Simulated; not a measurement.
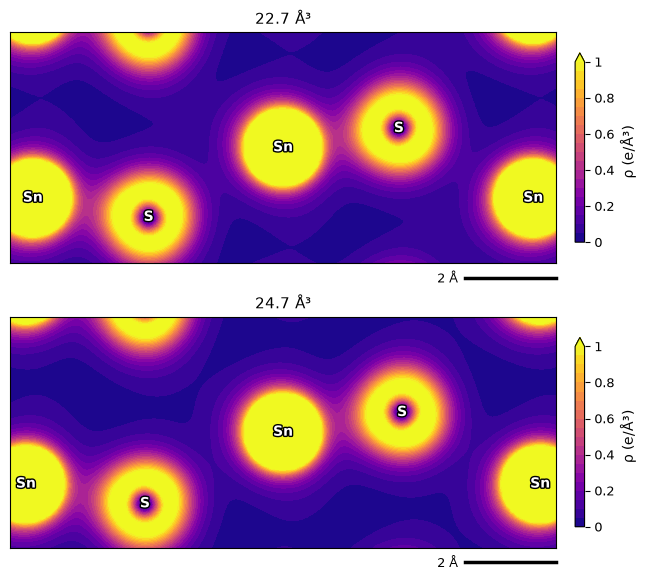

SnS. The valence pseudo-density of cells scaled evenly to different volumes (given per atom above each panel), on the (010) plane of each (indices in the axes of the cell below), at one length scale and on one colour scale.

Method: Kohn-Sham DFT of a periodic cell, rPW86-PBE, built-in PAW.

In a PAW calculation such maps are meaningful between the atoms, not at the nuclei.

The largest cell:

```
CELL_PARAMETERS angstrom
11.27417 0.00000 0.00000
0.00000 4.01340 0.00000
0.00000 0.00000 4.36270
ATOMIC_POSITIONS crystal
Sn 0.88060 0.75000 0.88020
Sn 0.61940 0.25000 0.38020
Sn 0.38060 0.75000 0.61980
Sn 0.11940 0.25000 0.11980
S 0.14920 0.75000 0.52070
S 0.35080 0.25000 0.02070
S 0.64920 0.75000 0.97930
S 0.85080 0.25000 0.47930
```

| volume (Å³/atom) | Sn–S contact in the plane (Å) | ρ at its midpoint (e/Å³) | pressure (GPa) | gap on the mesh (eV) | 
| --- | --- | --- | --- | --- |
| 22.74 | 2.573 | 0.424 | 10.8 | 0.85 | 
| 23.22 | 2.592 | ? | ? | ? | 
| 24.68 | 2.644 | 0.378 | 4.4 | 1.09 | 

> What values belong in the row with question marks?

Over the known rows ln ρ falls by 1.62 per Å of Sn–S distance (the line through the two), which gives 0.411 e/Å³ at 2.592 Å; the calculation gives 0.412 e/Å³. For the pressure, a straight line in volume between the neighbouring rows gives 9.2 GPa; the calculation gives 9.0. For the gap on the mesh, a straight line in volume between the neighbouring rows gives 0.91 eV; the calculation gives 0.93.

Time and hardware: 3 timed runs behind this (rPW86-PBE single point; inputs of 8 atoms) needed 14 to 15 s of wall time each, on 2 threads of Arm Neoverse V1. Launch command: `dft run input.yaml --threads 2 --pin off --max-ram 5120MiB --backend cpu --events-out ev --progress --plain --runs-dir out`. The hosts were shared, and the program was a development build.
